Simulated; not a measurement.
**What a change does: single-point calculation on CuO**

System: CuO (Cccm, 8 atoms in the cell).
Method of run 1: DFT PBE+U, scalar-relativistic, plane waves, PAW, Ueff = 4 eV on Cu d, no spin polarisation.

The structure derives from a Materials Project entry. Text and figures count atoms from 1; the logs count them from 0 in places.

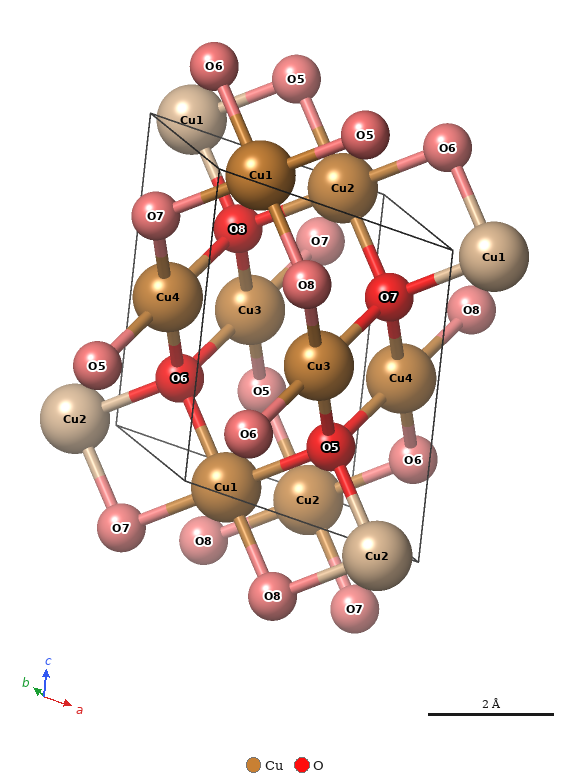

Figure 1. The structure as given in the input (ball-and-stick view of the cell of the calculation, seen slightly off an axis; neighbours outside the cell are drawn fainter; atoms are numbered from 1 in the order of the input). An atom can appear more than once, as a periodic image. Near neighbours in the periodic cell (some may lie outside the picture): Cu has 4 O at 1.97 Å; O has 4 Cu at 1.97 Å.

Input, run 1:
```yaml
crystal:
  lattice:
    - [4.1783996072, 0.0, 0.0]
    - [0.0, 4.2035347877, 0.0]
    - [-2.0891998036, -2.1017673939, 5.1736067094]
  atoms:
    - { symbol: Cu, position: [0.25, 0.25, 0.0] }
    - { symbol: Cu, position: [0.75, 0.75, 0.0] }
    - { symbol: Cu, position: [0.5, 0.0, 0.5] }
    - { symbol: Cu, position: [0.0, 0.5, 0.5] }
    - { symbol: O, position: [0.625, 0.125, 0.25] }
    - { symbol: O, position: [0.125, 0.625, 0.25] }
    - { symbol: O, position: [0.875, 0.375, 0.75] }
    - { symbol: O, position: [0.375, 0.875, 0.75] }
basis:
  ecutwfc: 420
kpoints:
  mp_grid: { grid: [12, 12, 12] }
hamiltonian:
  xc: pbe
  hubbard: { sites: [{ species: Cu, l: d, u_eff: 4.0 }] }
scf:
  occupations: { method: gaussian, width: 0.15 }
output:
  forces: true
  stress: true
  eigenvalues: true
  write_density: true
  write_potential: true
  elf: true
  volumetric_format: npy
```

Launched with:
```bash
dft run input.yaml --threads 2 --pin off --max-ram 5120MiB --backend cpu --events-out ev --progress --plain --runs-dir out
```

Hardware: 2 threads of Arm Neoverse V1, 24 GiB of memory available, shared host.

Output, shortened to warnings, some set-up lines, iterations and results (run 1):
```
Basis set: ecut = 420 eV, 1737 PW (Γ), exchange–correlation on 60×60×80 points (8 copies of the dense FFT grid, shifted against one another)
Symmetry: 16 space group operations
k-points: 280 of 1728
Initial density: superposition of atomic densities (chi_scale 0.1, normalization cell, long waves of neutral atoms under a Hubbard term (reshape's long-wave potential 0.00 eV rms, cloud 1.98 Å wide))
[...]
SCF iter   1: F=—  HF=-28761.106137 eV  |F-HF|=—  |Δ(HF+E_count)|=         —  Δρ=7.36e-2  dr2=3.30e0  ethr=3.10e-3  ⟨swp⟩=5.5  Hψ=53025  notcnv=0  defer=197
SCF iter   2: F=—  HF=-28765.149958 eV  |F-HF|=—  |Δ(HF+E_count)|=    4.04e0  Δρ=1.83e-1  dr2=1.77e1  ethr=3.10e-3  ⟨swp⟩=3.0  Hψ=36592  notcnv=0  defer=1047  recentre
SCF iter   3: F=—  HF=-28761.324536 eV  |F-HF|=—  |Δ(HF+E_count)|=    3.83e0  Δρ=4.29e-2  dr2=9.43e-1  ethr=3.10e-3  ⟨swp⟩=2.9  Hψ=36004  notcnv=0  defer=1054
SCF iter   4: F=—  HF=-28761.459665 eV  |F-HF|=—  |Δ(HF+E_count)|=   1.35e-1  Δρ=2.37e-2  dr2=1.56e-1  ethr=9.43e-4  ⟨swp⟩=2.0  Hψ=26295  notcnv=0  defer=1054
SCF iter   5: F=—  HF=-28761.562092 eV  |F-HF|=—  |Δ(HF+E_count)|=   1.02e-1  Δρ=6.38e-3  dr2=1.08e-2  ethr=1.56e-4  ⟨swp⟩=2.0  Hψ=25726  notcnv=0  defer=1054
SCF iter   6: F=—  HF=-28761.565164 eV  |F-HF|=—  |Δ(HF+E_count)|=   3.07e-3  Δρ=2.81e-3  dr2=2.07e-3  ethr=1.08e-5  ⟨swp⟩=2.0  Hψ=24136  notcnv=0  defer=1054
SCF iter   7: F=—  HF=-28761.565534 eV  |F-HF|=—  |Δ(HF+E_count)|=   3.69e-4  Δρ=9.60e-4  dr2=3.49e-4  ethr=2.07e-6  ⟨swp⟩=2.6  Hψ=24209  notcnv=0  defer=1054
SCF iter   8: F=—  HF=-28761.565546 eV  |F-HF|=—  |Δ(HF+E_count)|=   1.26e-5  Δρ=2.23e-4  dr2=1.28e-5  ethr=3.49e-7  ⟨swp⟩=2.4  Hψ=23901  notcnv=0  defer=1054
SCF iter   9: F=—  HF=-28761.565550 eV  |F-HF|=—  |Δ(HF+E_count)|=   3.29e-6  Δρ=4.53e-5  dr2=4.53e-7  ethr=1.28e-8  ⟨swp⟩=2.0  Hψ=23563  notcnv=0  defer=1054
SCF iter  10: F=-28761.565550 eV  HF=-28761.565550 eV  |F-HF|=1.81e-8  |Δ(HF+E_count)|=   4.73e-7  Δρ=1.42e-5  dr2=6.71e-8  ethr=1.00e-10  ⟨swp⟩=12.6  Hψ=113099  notcnv=0
SCF 1 converged in 10 iterations: F = -28761.565550 eV  dr2 = 6.71e-8
SCF converged after 10 iterations
Free energy (F): -28761.565550 eV
Harris-Foulkes:  -28761.565550 eV  (|F-HF|=1.81e-8)
Internal energy: -28761.519910 eV  (E = F + TS)
E sigma→0 (E₀):  -28761.542730 eV
Entropy (-TS):   -0.045640 eV (-5.705 meV/atom)
Fermi energy:    10.001943 eV
--- Per-component energies (eV) ---
  E_band       = -1931.718021
  E_kinetic    = 1883.513182
  E_local      = -20538.606098  (includes V_loc(G=0)·N_el)
  E_nonlocal   = 1768.970934
  E_hartree    = 8906.355428
  E_xc         = -644.847712
  E_vxc        = -827.493560  (∫ρ·V_xc dr)
  E_hubbard    = 3.331693  (on-site DFT+U / exact-exchange correction)
  E_vhub       = -69.308276  (the Hubbard potential's part of the band-sum identity)
  E_paw        = -7289.922892  (= ΣΔE_a)
  E_vpaw       = -1961.539709  (= ΣTr[D̂ρ^β])
  E_aug_tail   = 0.010969  (compensation charges beyond the density's cutoff)
  E_ewald      = -12850.325414
  E_smearing   = -0.045640  (= −TS)
  E_closure    = 0.000000  (closes the sum)
  Σ components = -28761.565550   (vs F -28761.565550, Δ=0.00e0)
--- Forces (eV/Å), atoms counted from 1 ---
  atom   1  Cu     0.00000000     0.00000000     0.00000000
  atom   2  Cu     0.00000000     0.00000000     0.00000000
  atom   3  Cu     0.00000000     0.00000000    -0.00000000
  atom   4  Cu     0.00000000     0.00000000    -0.00000000
  atom   5  O      0.00000000     0.00000000     0.00000000
  atom   6  O      0.00000000     0.00000000     0.00000000
  atom   7  O      0.00000000     0.00000000     0.00000000
  atom   8  O      0.00000000     0.00000000     0.00000000
  max |Σ_I F_I| component: 4.16e-17 eV/Å
--- Stress (GPa, compression-positive) ---
        0.009118      -0.000000       0.000000
       -0.000000      -0.056442      -0.000000
        0.000000      -0.000000       0.036211
  P = ⅓ Tr σ = -0.0037 GPa (-0.037 kbar)
Occupation matrices written to [file]
```

For run 2 the input was changed thus:
```diff
+  precision: f64
-  hubbard: { sites: [{ species: Cu, l: d, u_eff: 4.0 }] }
+  hubbard: { sites: [{ species: Cu, l: d, u_eff: 8.0 }], double_counting: amf }
+  eigensolver: { kind: davidson }
-  write_density: true
-  write_potential: true
-  elf: true
-  volumetric_format: npy
```

What does this change do to the results?

The total energies belong to different models, so their difference says nothing on which is more stable or more accurate. The pressure goes from 0.00 to −2.23 GPa. The SCF takes 11 iterations against 10. On the same kind of shared host run 2 took about 1.5 times as long.

Output, shortened to warnings, some set-up lines, iterations and results (run 2):
```
Basis set: ecut = 420 eV, 1737 PW (Γ), exchange–correlation on 60×60×80 points (8 copies of the dense FFT grid, shifted against one another)
Symmetry: 16 space group operations
k-points: 280 of 1728
Initial density: superposition of atomic densities (chi_scale 0.1, normalization cell, long waves of neutral atoms under a Hubbard term (reshape's long-wave potential 0.00 eV rms, cloud 1.98 Å wide))
[...]
SCF iter   1: F=—  HF=-28764.625164 eV  |F-HF|=—  |Δ(HF+E_count)|=         —  Δρ=5.21e-2  dr2=7.35e-1  ethr=7.41e-4  ⟨swp⟩=6.7  Hψ=95728  notcnv=0
SCF iter   2: F=—  HF=-28767.296845 eV  |F-HF|=—  |Δ(HF+E_count)|=    2.67e0  Δρ=8.66e-2  dr2=4.38e0  ethr=7.35e-4  ⟨swp⟩=3.4  Hψ=46638  notcnv=0  defer=8
SCF iter   3: F=—  HF=-28768.179519 eV  |F-HF|=—  |Δ(HF+E_count)|=   8.83e-1  Δρ=9.57e-2  dr2=2.85e0  ethr=7.35e-4  ⟨swp⟩=4.0  Hψ=58329  notcnv=0  defer=2
SCF iter   4: F=—  HF=-28766.789276 eV  |F-HF|=—  |Δ(HF+E_count)|=    1.39e0  Δρ=3.79e-2  dr2=1.10e0  ethr=7.35e-4  ⟨swp⟩=4.0  Hψ=56704  notcnv=0
SCF iter   5: F=—  HF=-28766.660081 eV  |F-HF|=—  |Δ(HF+E_count)|=   1.29e-1  Δρ=1.58e-2  dr2=1.59e-1  ethr=7.35e-4  ⟨swp⟩=2.6  Hψ=33880  notcnv=0
SCF iter   6: F=—  HF=-28766.675487 eV  |F-HF|=—  |Δ(HF+E_count)|=   1.54e-2  Δρ=4.05e-3  dr2=5.21e-3  ethr=6.86e-6  ⟨swp⟩=4.0  Hψ=73787  notcnv=0
SCF iter   7: F=—  HF=-28766.677778 eV  |F-HF|=—  |Δ(HF+E_count)|=   2.29e-3  Δρ=1.15e-3  dr2=5.45e-4  ethr=5.21e-6  ⟨swp⟩=2.0  Hψ=31109  notcnv=0
SCF iter   8: F=—  HF=-28766.677954 eV  |F-HF|=—  |Δ(HF+E_count)|=   1.76e-4  Δρ=2.23e-4  dr2=1.35e-5  ethr=5.45e-7  ⟨swp⟩=3.5  Hψ=41271  notcnv=0
SCF iter   9: F=—  HF=-28766.677962 eV  |F-HF|=—  |Δ(HF+E_count)|=   8.49e-6  Δρ=6.03e-5  dr2=1.16e-6  ethr=1.35e-8  ⟨swp⟩=4.0  Hψ=39366  notcnv=0
SCF iter  10: F=—  HF=-28766.677963 eV  |F-HF|=—  |Δ(HF+E_count)|=   5.64e-7  Δρ=2.64e-5  dr2=3.03e-7  ethr=1.16e-9  ⟨swp⟩=2.9  Hψ=32204  notcnv=0
SCF iter  11: F=-28766.677963 eV  HF=-28766.677963 eV  |F-HF|=3.69e-9  |Δ(HF+E_count)|=   6.28e-8  Δρ=6.79e-6  dr2=1.85e-8  ethr=3.03e-10  ⟨swp⟩=3.0  Hψ=31805  notcnv=0
SCF 1 converged in 11 iterations: F = -28766.677963 eV  dr2 = 1.85e-8
  Residual-converged pass: ⟨swp⟩=3.0  Hψ=43982  notcnv=0  max |occ|·‖R‖ = 6.5e-6 eV (tolerance 6.7e-6 eV)  dr2=1.74e-8  dr2_onsite=4.73e-9  max |Δocc| = 1.5e-9
SCF converged after 11 iterations
Free energy (F): -28766.677963 eV
Harris-Foulkes:  -28766.677963 eV  (|F-HF|=3.69e-9)
Internal energy: -28766.623832 eV  (E = F + TS)
E sigma→0 (E₀):  -28766.650897 eV
Entropy (-TS):   -0.054131 eV (-6.766 meV/atom)
Fermi energy:    11.125494 eV
--- Per-component energies (eV) ---
  E_band       = -1913.526868
  E_kinetic    = 1878.833000
  E_local      = -20458.225123  (includes V_loc(G=0)·N_el)
  E_nonlocal   = 1739.167434
  E_hartree    = 8836.324845
  E_xc         = -646.805089
  E_vxc        = -830.075255  (∫ρ·V_xc dr)
  E_hubbard    = -1.981232  (on-site DFT+U / exact-exchange correction)
  E_vhub       = -3.962440  (the Hubbard potential's part of the band-sum identity)
  E_paw        = -7263.623311  (= ΣΔE_a)
  E_vpaw       = -1911.945858  (= ΣTr[D̂ρ^β])
  E_aug_tail   = 0.011059  (compensation charges beyond the density's cutoff)
  E_ewald      = -12850.325414
  E_smearing   = -0.054131  (= −TS)
  E_closure    = -0.000000  (closes the sum)
  Σ components = -28766.677963   (vs F -28766.677963, Δ=0.00e0)
DFT+U double counting: amf (around mean field; hamiltonian.hubbard.double_counting)
--- Forces (eV/Å), atoms counted from 1 ---
  atom   1  Cu     0.00000000     0.00000000     0.00000000
  atom   2  Cu     0.00000000     0.00000000     0.00000000
  atom   3  Cu     0.00000000     0.00000000     0.00000000
  atom   4  Cu     0.00000000     0.00000000     0.00000000
  atom   5  O      0.00000000     0.00000000     0.00000000
  atom   6  O      0.00000000     0.00000000     0.00000000
  atom   7  O      0.00000000     0.00000000     0.00000000
  atom   8  O      0.00000000     0.00000000     0.00000000
  max |Σ_I F_I| component: 9.71e-17 eV/Å
--- Stress (GPa, compression-positive) ---
       -2.344085      -0.000000       0.000000
       -0.000000      -2.428411      -0.000000
        0.000000      -0.000000      -1.923277
  P = ⅓ Tr σ = -2.2319 GPa (-22.319 kbar)
Occupation matrices written to [file]
```

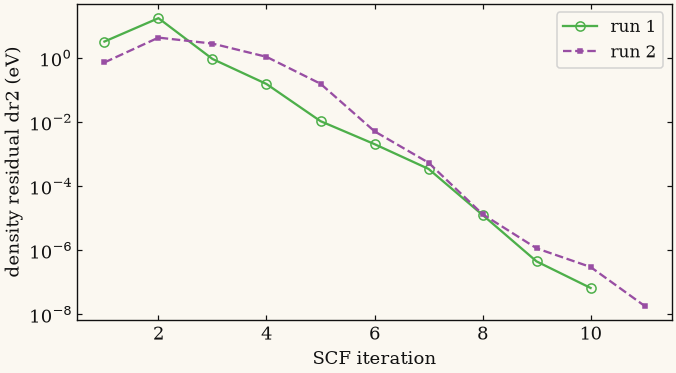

Figure 2. Convergence of the two runs: density residual dr2 against the SCF iteration. Run 1 takes 10 iterations in all, and run 2 takes 11.

The two runs side by side:

| quantity | run 1 | run 2 |
| --- | --- | --- |
| outcome | converged | converged |
| free energy per atom (eV) | −3595.1957 | −3595.8347 |
| energy per atom, smearing taken to zero (eV) | −3595.1928 | −3595.8314 |
| gap on the mesh (eV) | 0.00 | 0.00 |
| pressure (GPa) | 0.00 | −2.23 |
| largest force (eV/Å) | 0.000 | 0.000 |
| SCF iterations | 10 | 11 |
| irreducible k-points | 280 | 280 |
| plane waves at Γ | 1737 | 1737 |
| wall time (shared host) | 76 s | 1.8 min |

For both runs: The run has no spin polarisation, so a magnetic state may lie lower.
